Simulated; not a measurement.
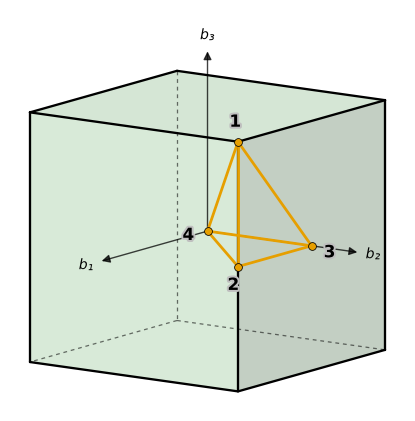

For V3As, the end point of a relaxation with the program, DFT PBE+D3(BJ), scalar-relativistic, plane waves, PAW: the first Brillouin zone of a simple cubic lattice (cP; extended symbol cP2) is drawn with its special points numbered. Symmetry computed with spglib at a tolerance of 0.002 Å; standard conventional cell.

a = 4.660 Å, b = 4.660 Å, c = 4.660 Å, α = 90.00°, β = 90.00°, γ = 90.00°.

Labels and path follow the convention of Hinuma et al. (2017), as computed by seekpath; the arrows show the directions of the reciprocal primitive vectors b₁, b₂, b₃, in which coordinates are given.

> Which special point is each number?

```json
{"no.": "1", "label": "R", "coordinates": "(1/2, 1/2, 1/2)"}
{"no.": "2", "label": "M", "coordinates": "(1/2, 1/2, 0)"}
{"no.": "3", "label": "X", "coordinates": "(0, 1/2, 0)"}
{"no.": "4", "label": "Γ", "coordinates": "(0, 0, 0)"}
```

The PBE+D3(BJ) cell relaxation behind this (8 atoms in its input) took 28 s (wall time) on one thread of Arm Neoverse V2, with a peak memory of 0.48 GiB. The host was shared, so the time is rough. The program was a development build.
